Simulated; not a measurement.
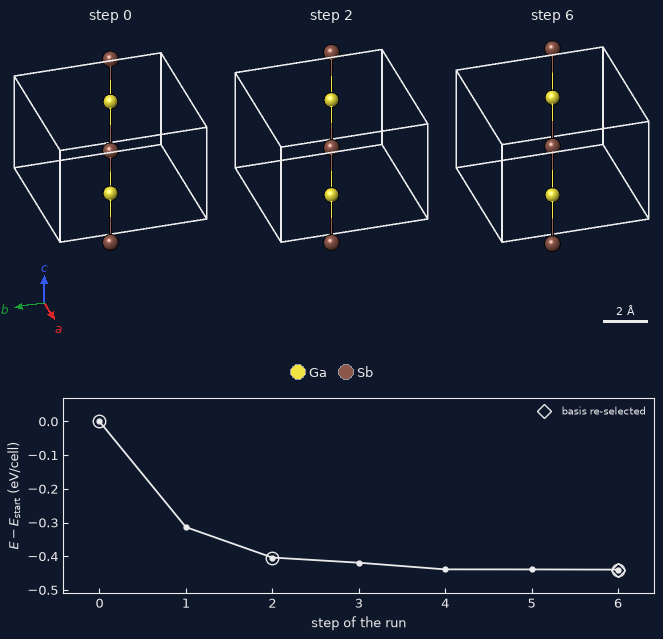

Frames of a relaxation of a wire of composition GaSb, marked on the history of the run. The picture is a ball-and-stick view of the cell of the calculation, with the vacuum cut short, seen from a free direction.

Case: dimerised chain of atoms.

These are results of DFT PBE, scalar-relativistic, plane waves, PAW, not measurements. Set-up: plane-wave cutoff 420 eV; k-point mesh 1 × 1 × 13; occupations gaussian; smearing width 0.05 eV; collinear spin; cell relaxed at fixed a, b, alpha, beta, gamma; force threshold 0.01 eV/Å; at most 45 steps.

Question: Describe the path.

Answer: The energy falls by 0.439 eV per cell of the calculation in 5 accepted moves (6 points after the start). Largest force component: 3.2 eV/Å at the start, 0.0002 eV/Å at the end. The SCF was repeated once at an unchanged geometry on a basis and grid sized afresh for the cell, which shifted the energy by 0.6 meV per cell of the calculation at most. The largest moves relative to the structure's centre, 0.090 Å, are those of Ga and Sb atoms. Largest moves by element: Ga 0.090 Å, Sb 0.090 Å. Along the periodic axis the drawn cell goes c 4.843 → 5.153 Å (+6.4 %). Near-neighbour distances that change, for instance: Ga–Sb 2.252 → 2.576 Å, Ga–Sb 2.591 → 2.576 Å. The program noted that the starting moments weren't kept. The run may lie on a higher electronic state than the lowest, so the end point isn't shown to be the ground-state structure. Energy changes below include the shifts from bases selected anew. From step 0 to 2: Ga and Sb atoms move most (0.09 Å), energy −0.404 eV per cell of the calculation. From step 2 to 6: energy −35.8 meV per cell of the calculation.

| step | E − E(0), meV/atom | largest force component, eV/Å | note |
| --- | --- | --- | --- |
| 0 | 0.00 | 3.2476 |  |
| 1 | -156.68 | 0.2747 |  |
| 2 | -201.81 | 0.0254 |  |
| 3 | -209.46 | 0.0195 |  |
| 4 | -219.34 | 0.0002 |  |
| 5 | -219.42 | 0.0002 |  |
| 6 | -219.72 | 0.0002 | same geometry, new basis |

Limits of the set-up: the k-point mesh may be coarse for a cell with partly filled bands.

Cost: a run of the PBE cell relaxation behind this (2 atoms in its input) took 40 s of wall time on 2 threads of AMD EPYC 9R45 (Zen 5). The command was `dft run input.yaml --threads 2 --pin off --max-ram 5120MiB --backend cpu --events-out ev --progress --plain --runs-dir out`. The host was shared, so the time is rough. The program was a development build.
